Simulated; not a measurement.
System: SnSe₂, space group P-3m1 (No. 164).

The given structure:
```
CELL_PARAMETERS angstrom
3.81100 0.00000 0.00000
-1.90550 3.30042 0.00000
0.00000 0.00000 6.13700
ATOMIC_POSITIONS crystal
Sn 0.00000 0.00000 0.00000
Se 0.33333 0.66667 0.25000
Se 0.66667 0.33333 0.75000
```

Calculation: deformation of a crystal at fixed volume, lengths along the axis scaled against those across it, fractional coordinates fixed, by plane-wave density functional theory with PAW datasets, free energies less that of the undisturbed cell, pressure positive in compression; scalar-relativistic. Level: PBE with D3(BJ), no spin polarisation.

wave cutoff 420 eV; k mesh 9×9×6; occupations Gaussian; smearing width 0.05 eV; k shift (0, 0, 0) (mesh steps); start as given; path axial; axis direction (0, 0, 1) (Cartesian unit vector).

What does the calculation give for the energy change and pressure against relative axial ratio? The relative axial ratio takes the values 0.80, 0.85, 0.92, 0.96, 1.00, 1.05, 1.10, 1.20, 1.30.

The energy change is 119 meV/atom at relative axial ratio 0.80 and 241 meV/atom at 1.30; the lowest computed point is at relative axial ratio 1.00 (0 meV/atom). The pressure rises from 1.737 GPa at relative axial ratio 0.80 to 4.066 GPa at 1.30.

```tsv
axial ratio relative to the start	energy change (meV/atom)	pressure (GPa)
0.80	119	1.737
0.85	77	2.229
0.92	29	2.672
0.96	10	2.837
1.00	0	2.956
1.05	1	3.068
1.10	18	3.170
1.20	103	3.498
1.30	241	4.066
```

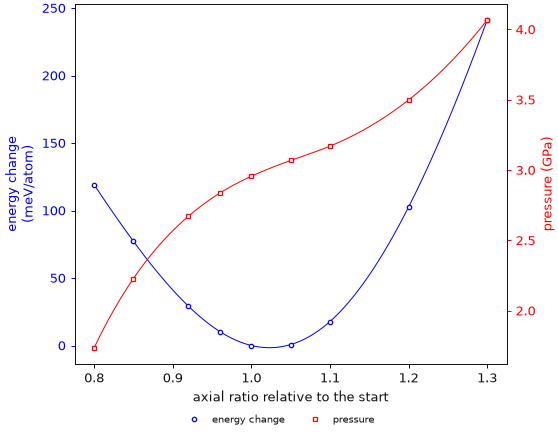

Limits of the calculation: gap closes along the scan on a mesh chosen for the insulator; odd k mesh can miss points on the zone edge; reference crystal is not relaxed; the atomic fractions, and in a volume scan the shape, are frozen while scaling, which makes layered, chain and framework solids too stiff.

Run times: 9 of the runs behind this (PBE+D3(BJ) single point; inputs of 3 atoms) took 6.1 to 7.1 s of wall time each (median 6.4 s), on one thread (processor not recorded). The program was a development build.
